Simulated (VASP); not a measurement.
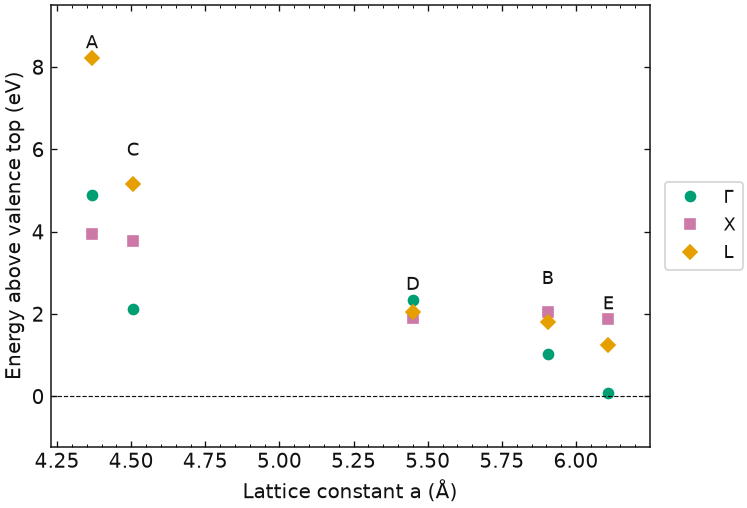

Lowest conduction level at each named k point, counted from the valence-band top at Γ, for five zincblende crystals against the lattice constant, each in the cell that this method relaxed. All by VASP with r2SCAN, without spin-orbit coupling, no moments; potentials: VASP PAW PBE potentials, release 64 (Al, N); VASP PAW PBE potentials, release 64 (Ga_d, N); VASP PAW PBE potentials, release 64 (Ga_d, P); VASP PAW PBE potentials, release 64 (In_d, P); VASP PAW PBE potentials, release 64 (In_d, As).

Question: Which letter is which compound? They are InP, AlN, GaP, GaN and InAs.

Answer: A is AlN; B is InP; C is GaN; D is GaP; E is InAs.

Question: Does the value at Γ follow the lattice constant?

Answer: Loosely: it tends to fall by about 1.9 eV per Å (correlation −0.84). More than one element changes from compound to compound, so size isn't the only cause. The lowest value is 0.08 eV (InAs) and the highest 4.90 eV (AlN).

Question: With the valence top at Γ, which of these have their lowest conduction level there too?

Answer: GaN, InP and InAs (direct among these points); AlN has it at X and GaP has it at X.

| compound | a (Å) | k mesh | Γ (eV) | X (eV) | L (eV) | smallest gap found (eV) |
| --- | --- | --- | --- | --- | --- | --- |
| AlN | 4.367 | 12×12×12 | 4.90 | 3.93 | 8.22 | 3.94 |
| GaN | 4.507 | 10×10×10 | 2.12 | 3.77 | 5.16 | 2.12 |
| GaP | 5.450 | 10×10×10 | 2.34 | 1.91 | 2.04 | 1.86 |
| InP | 5.905 | 8×8×8 | 1.04 | 2.04 | 1.81 | 1.04 |
| InAs | 6.109 | 10×10×10 | 0.08 | 1.87 | 1.25 | 0.08 |

The PAW data sets were made with another functional. LDA, GGA and most meta-GGA functionals understate gaps. Spin-orbit coupling is left out, which matters for In and As. GaP, InP and InAs: the cell was derived from a database entry in an earlier step, so it needn't be the measured one. The usual form of AlN is wurtzite. The cell was derived from a database entry in an earlier step, so it needn't be the measured one. GaN: the relaxation stopped at its first step, so nothing moved. The usual form of GaN is wurtzite. The cell was derived from a database entry in an earlier step, so it needn't be the measured one. GaP: measured GaP has its conduction bottom near X; the order of its valleys hangs on the functional and the volume. In GaP the smallest gap lies off the points plotted.

Cost: 5 timed runs behind this (r2SCAN cell relaxation; inputs of 2 atoms) took 69 s to 6.6 min of wall time each (median 5 min), on one MPI rank of various AMD EPYC and Intel Xeon processors. Launch command: `mpirun -np 1 vasp_std > vasp.out`. The hosts were shared, so the times are rough.
